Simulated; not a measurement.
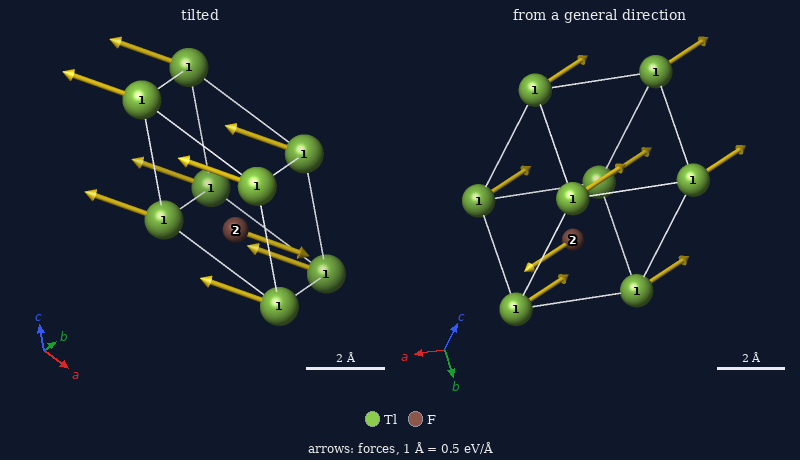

The crystal in a spheres-only representation, seen slightly off an axis and from a general direction. The frame is the cell (the run's own, in a reduced setting); atoms at its boundary are shown with their periodic copies. The arrows are the computed forces on the atoms.

System: TlF. The calculation: DFT PBE+D3(BJ), scalar-relativistic, plane waves, PAW, with a cutoff energy of 420 eV, k-points about 0.25 Å⁻¹ apart, Gaussian smearing of 0.05 eV, no spin polarisation.

Question: Do the forces show a relaxed structure?

Answer: No. The atoms still feel forces of up to about 0.88 eV/Å, far above a usual threshold of 0.01 to 0.03 eV/Å.

Question: Identify the atom with the maximum force.

Answer: Tl1 and F2, about 0.88 eV/Å.

The structure was taken from a structure as deposited in the Crystallography Open Database. The cell was then strained or its atoms displaced on purpose. It was run through an electronic-structure code as a DFT input.

Timing: the PBE+D3(BJ) single point behind this (2 atoms in its input) needed 14 s (wall time) on one thread (processor not recorded). The program was a development build.
